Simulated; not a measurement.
The structure in question:

```
CELL_PARAMETERS angstrom
4.27030 0.00000 0.00000
0.00000 4.27030 0.00000
0.00000 0.00000 4.27030
ATOMIC_POSITIONS crystal
Mg 0.00000 0.00000 0.00000
O 0.50000 0.00000 0.00000
Mg 0.00000 0.50000 0.50000
O 0.50000 0.50000 0.50000
Mg 0.50000 0.00000 0.50000
O 0.00000 0.00000 0.50000
Mg 0.50000 0.50000 0.00000
O 0.00000 0.50000 0.00000
```

> Characterise the structure given above.

Its composition is MgO. Symmetry: Fm-3m (No. 225), face-centred cubic lattice. The structure type is rock salt (NaCl type). Counting shared atoms by their share gives 4 Mg, 4 O, or 8 atoms. Mg is coordinated by six O in an octahedral arrangement at 2.14 Å. O bonds to six Mg in an octahedral arrangement at 2.14 Å. The bonds build a three-dimensional framework.

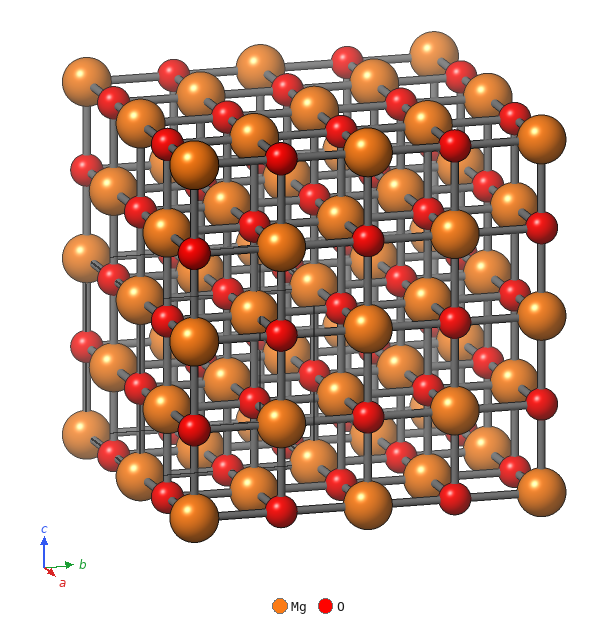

Structure drawing (ball-and-stick), viewed slightly off an axis. The drawing covers 2×2×2 cells, and the solid lines enclose one conventional unit cell.

Its origin is a measured structure from the Crystallography Open Database. Earlier steps of the study may have refined or changed the cell and positions. A calculation with the program used it as input.

The PBE single point behind this (16 atoms in its input) needed 2.8 s on 4 threads (processor not recorded). Command: `dft run input.yaml --threads 4 --pin off --max-ram 5120MiB --backend cpu --events-out ev --progress --plain --runs-dir out`. The program was a development build.
